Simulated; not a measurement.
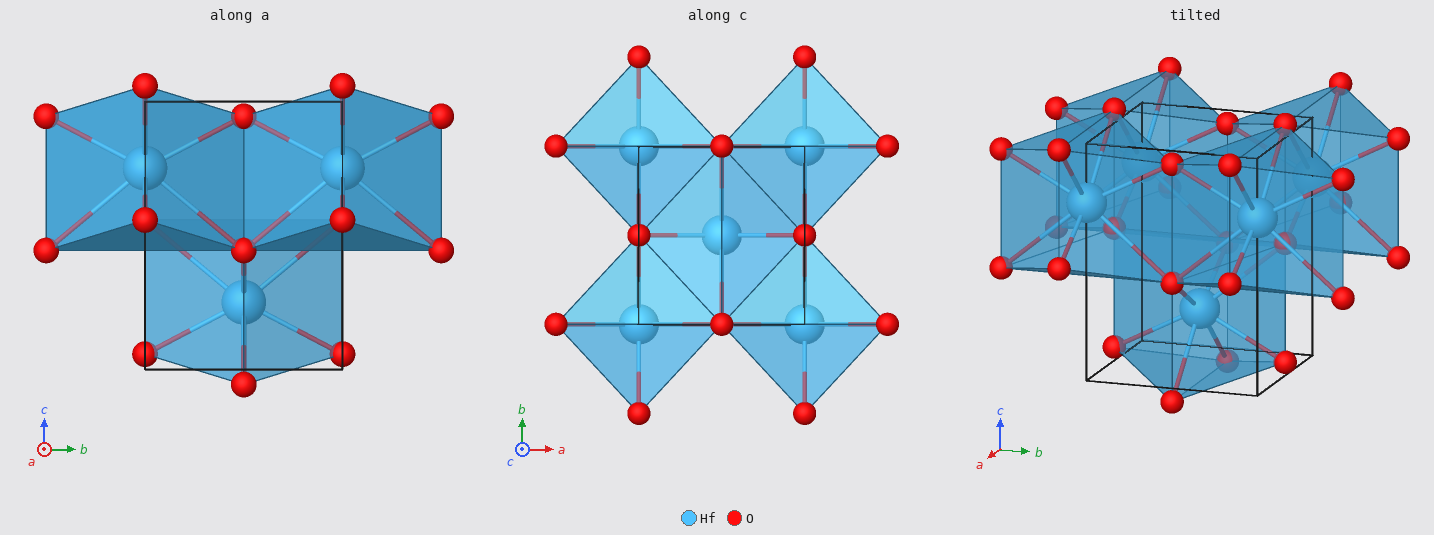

Drawn in the polyhedral manner and seen along the a axis, along the c axis and slightly off an axis. One conventional unit cell is framed, with atoms on its boundary repeated. Some neighbours outside the box are added. Cell: a = 3.604 Å, b = 3.875 Å, c = 5.264 Å, α = 90.00°, β = 90.00°, γ = 90.00°.

Characterise what is shown.

Its composition is HfO2. The lattice is primitive orthorhombic and the space group Pmmn (No. 59). In the cell are 2 Hf, 4 O, which makes 2 formula units. The polyhedra are HfO8 cubes; they share edges. The coordination shell of Hf holds eight O in a distorted cubic arrangement at about 2.1 to 2.5 Å. Each O has four Hf in a distorted tetrahedral arrangement at about 2.1 to 2.5 Å. Some metal-metal contacts may not be counted. The bonds build a three-dimensional framework.

Starting structure: a structure listed in the Materials Project. The cell was then strained or its atoms displaced on purpose. A calculation with the program used it as input.

At this level of theory the cell isn't at rest (stretched, at -14 GPa and forces up to 1.2 eV/Å), so its distances can differ from those at equilibrium, the more so the softer the solid.

Cost: the PBE single point behind this (6 atoms in its input) took 7 s of wall time on one thread of Arm Neoverse V2, with a peak memory of 0.4 GiB. Launch command: `dft run input.yaml --threads 1 --pin off --max-ram 2560MiB --backend cpu --events-out ev --progress --plain --runs-dir out`. The host was shared, so the time is rough. The program was a development build.
